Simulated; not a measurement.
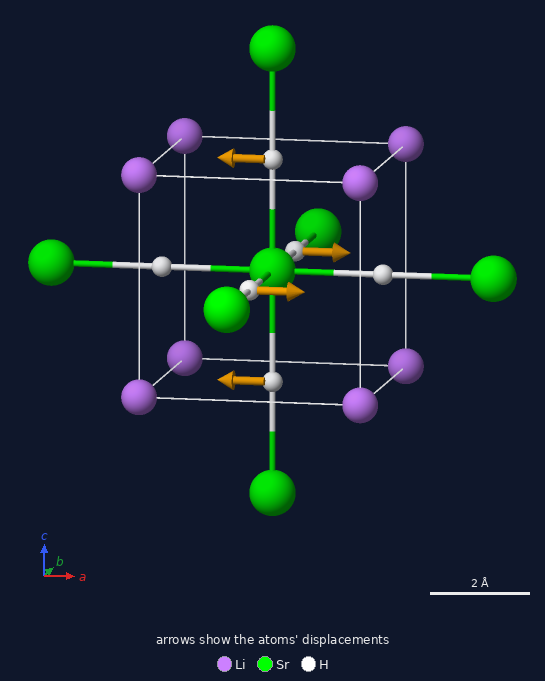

One vibrational mode of crystalline SrLiH3 at the zone centre. Displacements are drawn as orange arrows; their common scale and sign are arbitrary. A ball-and-stick model of the cell of the calculation, seen slightly off an axis.

Computed with DFT PBEsol, scalar-relativistic, plane waves, PAW. Set-up: plane-wave cutoff 420 eV; k-point mesh 6 × 6 × 6; occupations gaussian; smearing width 0.05 eV; no spin polarisation.

Frequencies are those without the non-analytic (LO–TO) term.

Describe the mode and give its frequency.

This is the T₂u mode (triply degenerate; one member of the set is drawn) at 52.2i meV, the lowest optical level, silent by symmetry (neither infrared- nor Raman-active). The Li and Sr atoms stay at rest; atoms of one kind move against one another, with no net shift of their sublattice; the H–Sr bond lengths don't change to first order, so for these it is a bending, tilting or sliding motion. The frequency is imaginary, so the structure is unstable against this distortion. Freezing in the drawn pattern lowers the space group from Pm-3m to P-4m2 (No. 115).

Run time: the PBEsol phonon run behind this took 5.8 s of wall time on 2 threads of Intel Xeon 6975P-C (Granite Rapids), with a peak memory of 0.56 GiB. Launch command: `dft run input.yaml --threads 2 --pin off --max-ram 5120MiB --backend cpu --events-out ev --progress --plain --runs-dir out`. The host was shared, so the time is rough. The program was a development build.
